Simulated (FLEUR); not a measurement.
System: TiAl (space group P-6m2).

How it was computed, with FLEUR MaX-R8.1 (later development tree): all-electron LAPW DFT, no spin polarisation; energies at scaled volumes of the given cell, shape and fractions fixed, counted from the fit's minimum, third-order Birch-Murnaghan fit. All runs: no spin polarisation.

```
       setting         value
        k mesh       11×11×6
   occupations   Fermi–Dirac
smearing width       0.05 eV
    potentials  all electron
```

Predict the energy against volume, with one curve for each functional. The cases: PBEsol; SCAN.

The fitted equilibrium volumes, smallest first, are PBEsol 16.212, SCAN 16.487 Å³/atom. The fitted bulk moduli, smallest first, are PBEsol 111.7, SCAN 112.7 GPa.

PBEsol:
```json
{"volume (Å³/atom)": "15.65", "energy (meV/atom)": "7.07"}
{"volume (Å³/atom)": "15.99", "energy (meV/atom)": "1.11"}
{"volume (Å³/atom)": "16.32", "energy (meV/atom)": "0.25"}
{"volume (Å³/atom)": "16.65", "energy (meV/atom)": "4.01"}
{"volume (Å³/atom)": "16.99", "energy (meV/atom)": "11.96"}
{"volume (Å³/atom)": "17.32", "energy (meV/atom)": "23.72"}
{"volume (Å³/atom)": "17.65", "energy (meV/atom)": "38.92"}
```

SCAN:
```json
{"volume (Å³/atom)": "15.65", "energy (meV/atom)": "16.04"}
{"volume (Å³/atom)": "15.99", "energy (meV/atom)": "5.59"}
{"volume (Å³/atom)": "16.65", "energy (meV/atom)": "0.58"}
{"volume (Å³/atom)": "17.32", "energy (meV/atom)": "13.69"}
{"volume (Å³/atom)": "17.65", "energy (meV/atom)": "26.05"}
```

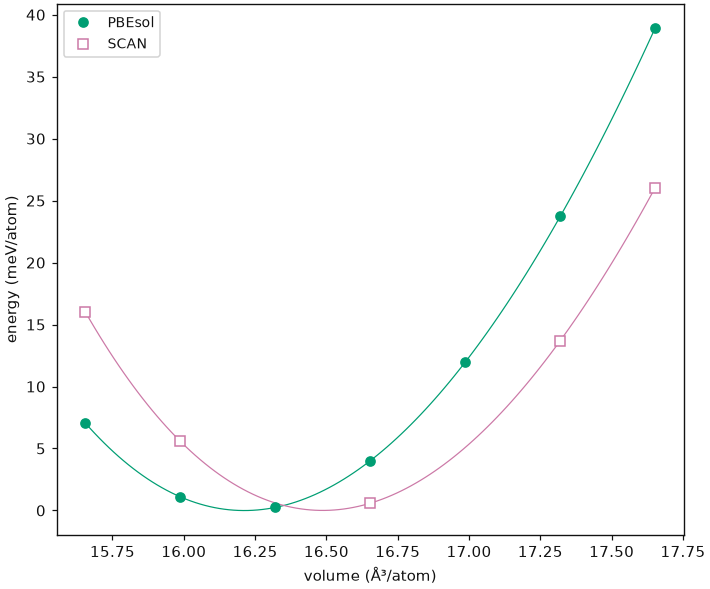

Caveats: the atomic fractions, and in a volume scan the shape, are frozen while scaling, which makes layered, chain and framework solids too stiff.
